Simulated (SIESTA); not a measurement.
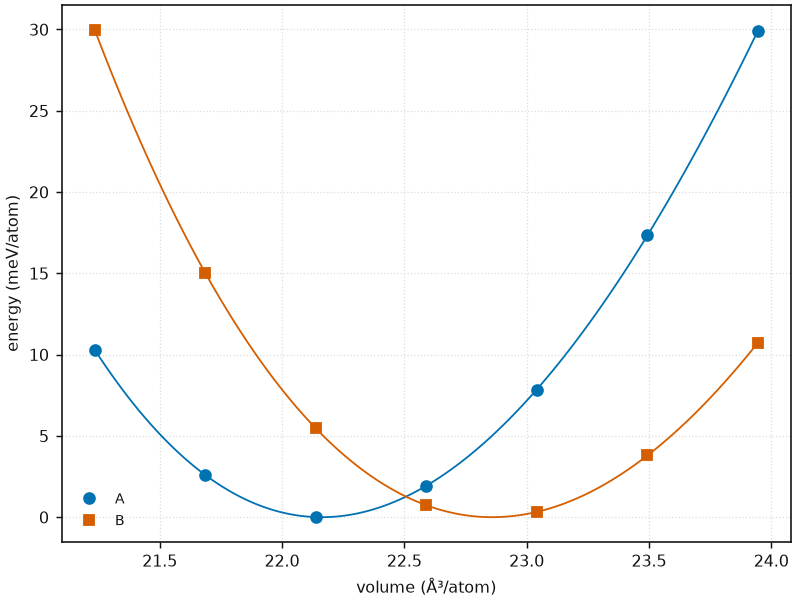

The figure compares two calculations of the energy against volume, each curve from its own zero. The first is for GaAs, space group F-43m (No. 216).

The cell holds 2 atoms.

Computed with SIESTA 5.4.2: DFT in numerical atomic orbitals with pseudopotentials, no spin polarisation; energies at scaled volumes of the given cell, shape and fractions fixed, counted from the fit's minimum, third-order Birch-Murnaghan fit. Level: LDA.

- k mesh: 8×8×8
- occupations: Fermi–Dirac
- smearing width: 0.05 eV
- potentials: PseudoDojo 0.4 standard, converted to PSML, two zetas on semicore shells
- program settings: basis DZP, mesh cutoff 800 Ry

In the second, the level changes from LDA to PBEsol.

**Which of A and B is the second calculation, and what did the change do?**

B. The equilibrium volume rises from 22.16 to 22.86 Å³/atom (+3.2 %) and the bulk modulus falls from 78.0 to 72.6 GPa (−6.9 %).

For both, limits of the calculation: mulliken charges of long orbitals.

V0 and the bulk modulus come from third-order Birch–Murnaghan fits.

Wall time of the runs with 2 atoms in the input: LDA single point (7 runs), 57 to 74 s each; PBEsol single point (7 runs), 62 to 76 s each; LDA equation of state, 7.6 min; PBEsol equation of state, 8 min. They ran on one thread of Arm Neoverse V2. This isn't a like-for-like benchmark. The hosts were shared with other jobs, which can slow a run.
